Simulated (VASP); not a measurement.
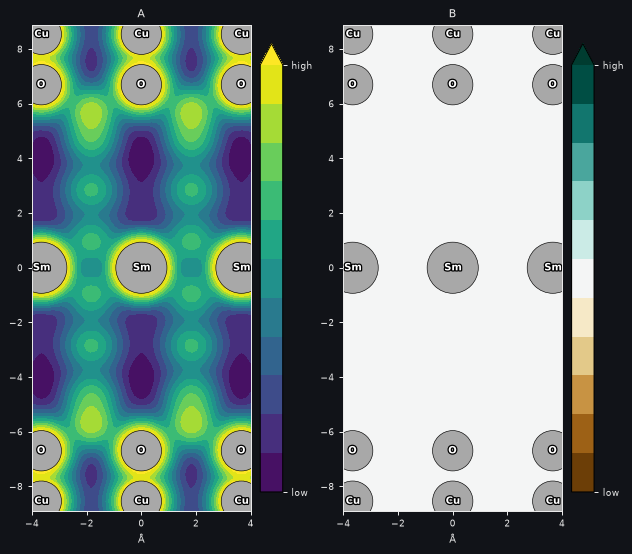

SmCuO2: 2 fields on the (100) plane of the conventional cell, with unlabelled colour scales. Grey discs cover the atomic cores.

Space group R-3m; not relaxed (largest force 0.7 eV/Å); spin-polarised.

Computed with VASP 6.6.1, Kohn-Sham DFT of a periodic cell, PBE, VASP PAW PBE potentials, recommended.

Which field does each panel show? The fields are: spin density and valence pseudo-density.

Answer. Panel A: valence pseudo-density. Panel B: spin density (confined to the magnetic sites and close to zero elsewhere). From the grid: Cu–O (1.84 Å): the density is about 0.74 e/Å³ at the midpoint.

Run time: the PBE single point behind this (4 atoms in its input) took 58 min of wall time on one MPI rank of Intel Xeon Platinum 8259CL (Skylake/Cascade Lake). The host was shared with other jobs.
